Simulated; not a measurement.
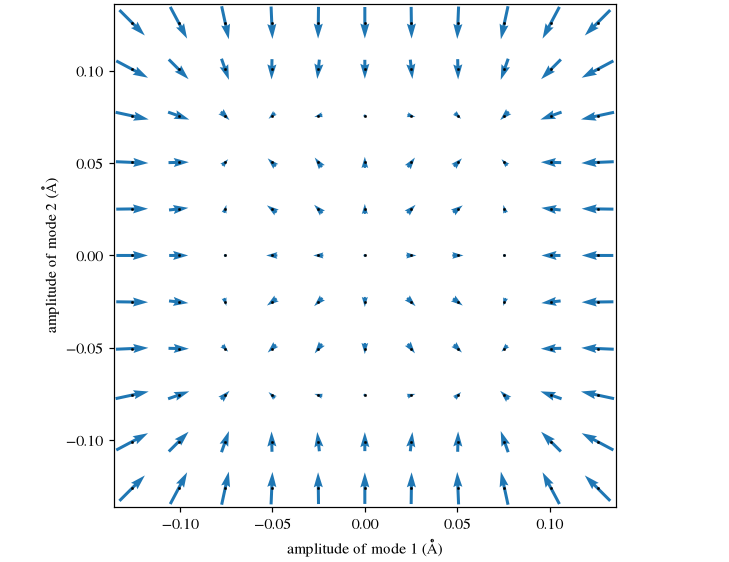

BaTiO3 (Pm-3m, No. 221; 5 atoms in the cell). The energy is mapped over two normal modes frozen in (zone-centre modes of the 5-atom cell of this scan). Coordinates scanned: (1) amplitude of mode 1 (167i cm⁻¹), largest displacement; (2) amplitude of mode 2 (167i cm⁻¹), largest displacement. Nothing is relaxed (the cell and all other modes fixed). Grid: 11 × 11 points; 21 points were computed and 100 follow by symmetry. Points are written as (first, second). The calculation used an electronic-structure code, DFT PBE+U, scalar-relativistic, plane waves, PAW. Settings: cutoff 520 eV, k-mesh 8×8×8, gaussian smearing 0.05 eV, U_eff Ti 4 eV, no spin polarisation.

Drawn: dots at the grid points, arrows along the force (downhill), their lengths compressed.

### The arrows alone are given. Where are the wells?

The arrows converge at about (−0.066 Å, −0.066 Å); about (−0.07 Å, 0.07 Å); about (0.07 Å, −0.07 Å); about (0.07 Å, 0.07 Å) (read from the interpolated surface).

The energy map of the same scan:

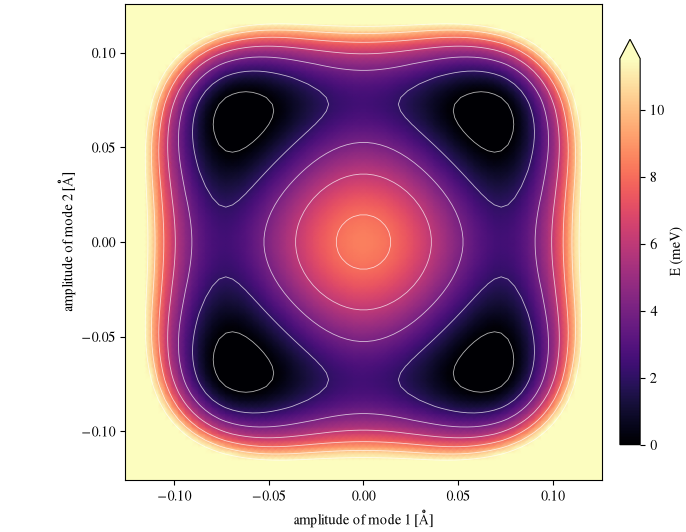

Energies are in meV, from the lowest grid point; between grid points the surface is interpolated.

PAW datasets: the set soft_1.

Run time: a run of the calculation behind this (5 atoms in its input) took 4.3 min (wall time) on 4 threads of Arm Neoverse V1. The command was `dft run input.yaml --threads 4 --pin off --max-ram 8192MiB --backend cpu --events-out ev --progress --plain --runs-dir out`. The host was shared with other jobs. The program was a development build.
